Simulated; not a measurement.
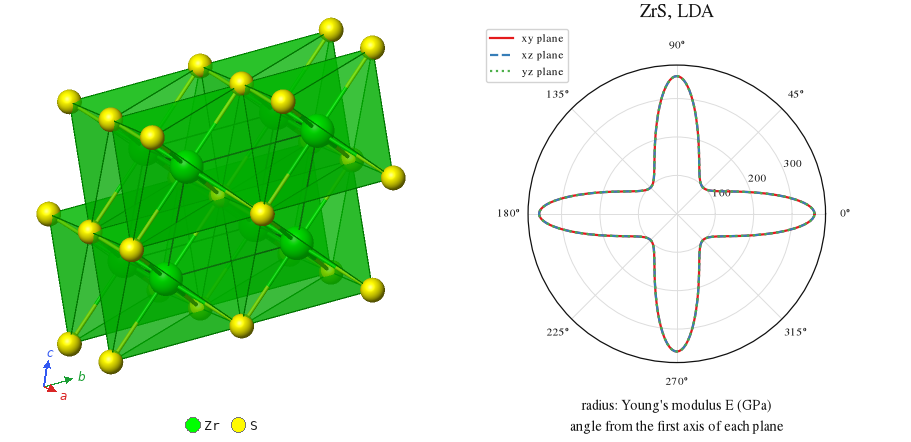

Plotted: Young's modulus as a function of direction in the xy, xz and yz planes for ZrS, space group Fm-3m (No. 225). The cell is drawn beside the plot.

Starting cell:
```
CELL_PARAMETERS angstrom
0.00000 2.56826 2.56826
2.56826 0.00000 2.56826
2.56826 2.56826 0.00000
ATOMIC_POSITIONS crystal
Zr 0.00000 0.00000 0.00000
S 0.50000 0.50000 0.50000
```

Method: elastic stress-strain coefficients at zero temperature from small strains of the given cell, Voigt order xx yy zz yz xz xy, Cartesian axes of the cell vectors; plane waves with PAW datasets, Γ-centred k mesh. Level: LDA, no spin polarisation.

wave cutoff 420 eV; k mesh 14×14×14; occupations Fermi–Dirac; smearing width 0.15 eV; ions relaxed; strain amplitude 0.005.

This calculation gives: bulk modulus 154.8 GPa, shear modulus 60.9 GPa, least Young's modulus over all directions 77.6 GPa and largest 358.5 GPa.

Now the level changes from LDA to PBEsol, and the cell is that level's own (17.27 against 16.94 Å³/atom). What happens?

The bulk modulus falls from 154.8 to 146.7 GPa (−5.2 %), the shear modulus falls from 60.9 to 56.9 GPa (−6.6 %), the least Young's modulus over all directions falls from 77.6 to 72.3 GPa (−6.8 %) and the largest falls from 358.5 to 336.9 GPa (−6.0 %).

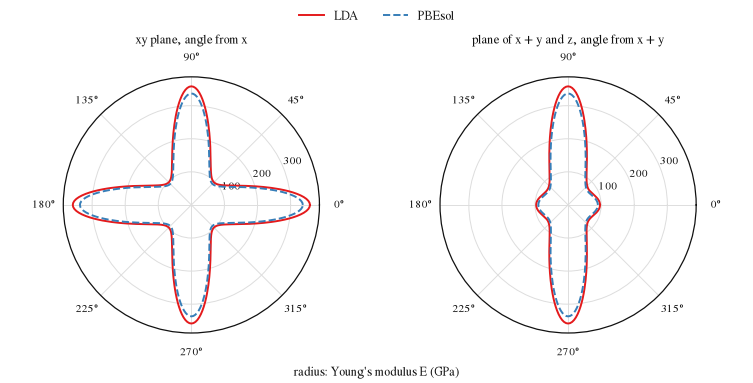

The two results together.

For both, limits of the calculation: metal sensitive to the k mesh.

Wall-clock times with 2 atoms in the input: LDA elastic-constant run, 34 s; PBEsol elastic-constant run, 38 s. They ran on one thread of Intel Xeon 6975P-C (Granite Rapids). Launch command: `dft run input.yaml --threads 1 --pin off --max-ram 3072MiB --backend cpu --events-out ev --progress --plain --runs-dir out`. The times give a sense of scale, and aren't a controlled comparison. The hosts were shared, so the times are rough. The program was a development build.
